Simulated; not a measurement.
Cu$_{3}$Pt: several calculations on one system

**1. Vibrations**

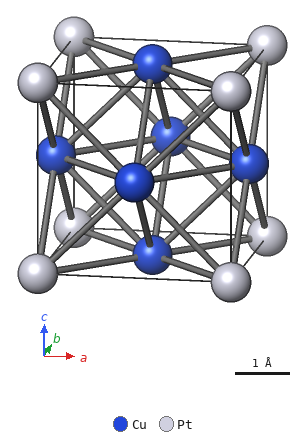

Phonons of crystalline Cu3Pt at 0.98 times its rest volume, space group Pm-3m (No. 221), at the zone centre. The picture is a ball-and-stick view of the cell of the calculation, seen slightly off an axis.

All numbers below come from DFT PBEsol, scalar-relativistic, plane waves, PAW. Set-up: plane-wave cutoff 420 eV; k-point mesh 12 × 12 × 12; occupations fermi dirac; smearing width 0.15 eV; no spin polarisation.

The frequencies depend somewhat on the k-mesh and the smearing.

Q: Which optical modes does it have, at what frequencies, and is it stable there?

A: The calculation's cell holds 4 atoms, so there are 9 optical modes, in 3 levels. The optical modes span 2T₁u + T₂u. No level is unstable.

```json
{"level": "1", "symmetry": "T₁u", "frequency (cm⁻¹)": "148", "activity": "infrared-active"}
{"level": "2", "symmetry": "T₂u", "frequency (cm⁻¹)": "196", "activity": "silent"}
{"level": "3", "symmetry": "T₁u", "frequency (cm⁻¹)": "252", "activity": "infrared-active"}
```

In this calculation the crystal has no gap, so free carriers would screen its infrared response.

The modes drawn as arrows (one member of each degenerate set):

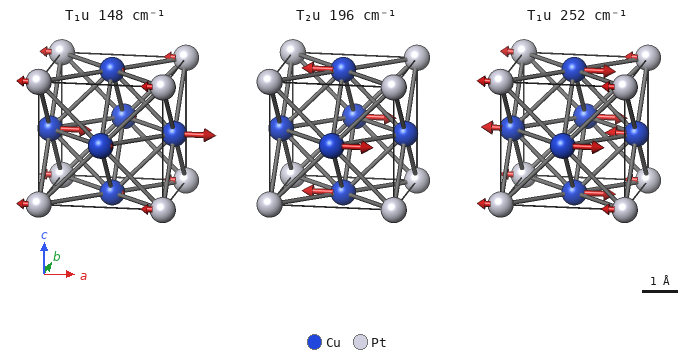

**2. One mode**

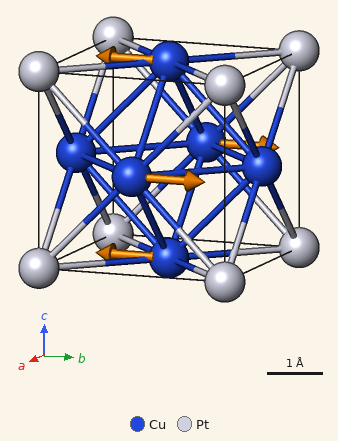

One vibrational mode of solid Cu$_{3}$Pt at the zone centre. Displacements are drawn as orange arrows; their common scale and sign are arbitrary. The picture is a ball-and-stick view of the cell of the calculation, seen slightly off an axis.

Computed with DFT PBEsol, scalar-relativistic, plane waves, PAW. Settings: plane-wave cutoff 420 eV; k-point mesh 12 × 12 × 12; occupations fermi dirac; smearing width 0.15 eV; no spin polarisation.

The frequencies depend somewhat on the k-mesh and the smearing.

> Give the symmetry, activity and frequency of this mode.

This is the T₂u mode (triply degenerate; one member of the set is drawn) at 187 cm⁻¹, optical level 2 of 3, counted from below, silent by symmetry (neither infrared- nor Raman-active). The Pt atoms stay at rest; atoms of one kind move against one another, with no net shift of their sublattice.

**3. Softest mode**

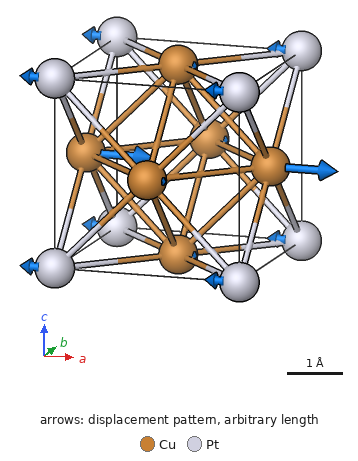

The lowest optical mode of solid Cu3Pt relaxed at 15 GPa, space group Pm-3m (No. 221), at the zone centre. Displacements are drawn as blue arrows; their common scale and sign are arbitrary. Style: ball-and-stick. Shown: the cell of the calculation, slightly off an axis.

Method: DFT PBEsol, scalar-relativistic, plane waves, PAW.

The input:
```yaml
crystal:
  lattice:
    - [3.5897389773, 0.0, 0.0]
    - [0.0, 3.5897389773, 0.0]
    - [0.0, 0.0, 3.5897389773]
  atoms:
    - { symbol: Cu, position: [0.0, 0.5, 0.5] }
    - { symbol: Cu, position: [0.5, 0.0, 0.5] }
    - { symbol: Cu, position: [0.5, 0.5, 0.0] }
    - { symbol: Pt, position: [0.0, 0.0, 0.0] }
basis:
  ecutwfc: 420
kpoints:
  mp_grid: { grid: [12, 12, 12] }
hamiltonian:
  xc: pbesol
scf:
  occupations: { method: fermi_dirac, width: 0.15 }
output:
  eigenvalues: true
phonons:
  method: dfpt
  eigenvectors: true
```

Run as
```bash
dft run input.yaml --threads 1 --pin off --max-ram 3072MiB --backend cpu --events-out ev --progress --plain --runs-dir out
```

The frequencies depend somewhat on the k-mesh and the smearing.

Question: Is this crystal at a minimum with respect to the drawn distortion?

Answer: Yes: this softest mode has a real frequency, and so have all others here. That speaks for this wave vector alone: the rest of the zone isn't judged here. This is the T₁u mode (triply degenerate; one member of the set is drawn) at 19.9 meV, the lowest optical level, infrared-active by symmetry. All motion is along a; the kinetic energy is shared as Cu 70 %, Pt 30 %. In this calculation the crystal has no gap, so free carriers would screen its infrared response.

Run times: 3 timed runs behind this (PBEsol phonon) took 4.9 to 7.9 min of wall time each, on one thread of Arm Neoverse V2. The hosts were shared, and the program was a development build.
